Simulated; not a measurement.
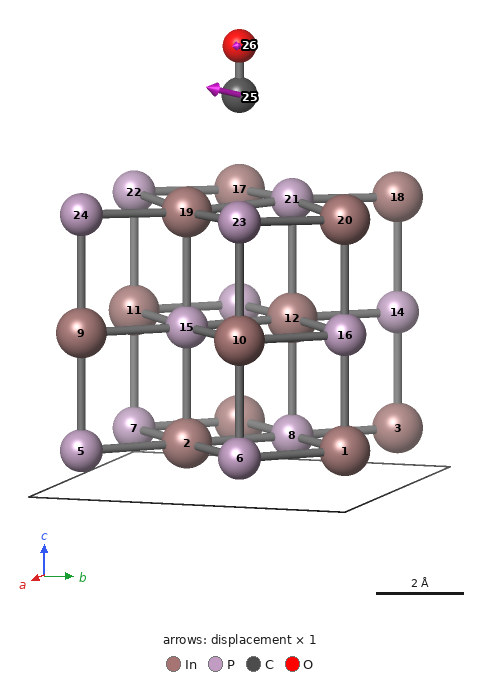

A constrained relaxation of a slab of composition In12P12CO (cut from the Fm-3m phase). The starting structure is drawn; purple arrows show the displacements, at their true length.

A ball-and-stick model of the cell of the calculation, outlined in the plane, without the vacuum (origin shifted), seen slightly off an axis.

Case: 1 CO a cell, upright, over a bridge In-P site. The slab is the (1 0 0) face of InP with CO on it. 8 atoms are held fixed.

These are results of an electronic-structure code, DFT PBE+D3(BJ), scalar-relativistic, plane waves, PAW, not measurements. Settings: plane-wave cutoff 420 eV; k-point mesh 3 × 3 × 1; occupations gaussian; smearing width 0.1 eV; no spin polarisation; dipole correction; atoms relaxed in a fixed cell; force threshold 0.04 eV/Å; at most 100 steps.

### Atoms of which element are displaced furthest, and by how much?

Carbon: up to 0.91 Å, against 0.20 Å for oxygen.

### What did the optimiser do to the structure, and how much energy did it gain?

The C atom moves most: 0.91 Å at 75° to the normal (+c side). By element the largest moves are C 0.91 Å, O 0.20 Å, P 0.02 Å, In 0.01 Å. The cell stays as it was. Among the contacts that change: In–P 2.698 → 2.721 Å, In–P 2.720 → 2.698 Å, In–P 2.720 → 2.735 Å, C–O 1.150 → 1.137 Å. Over 11 accepted moves (13 points after the start) the energy falls by 0.247 eV per cell of the calculation. Largest force component left free by the constraints: 1.5 eV/Å at the start, 0.039 eV/Å at the end. The line search rejected the trial steps at points 2, 9 of the run, counted from 0. The forces were under the threshold at step 8 (counted from 0), but the run went on from there. Cost: 3.9 min on 4 threads of Intel(R) Xeon(R) 6975P-C (Granite Rapids), on a shared host, peak memory 3.7 GiB.

Limits of the set-up: the periodic images lie only 7.7 Å apart, so the values are limited by the cell's size.
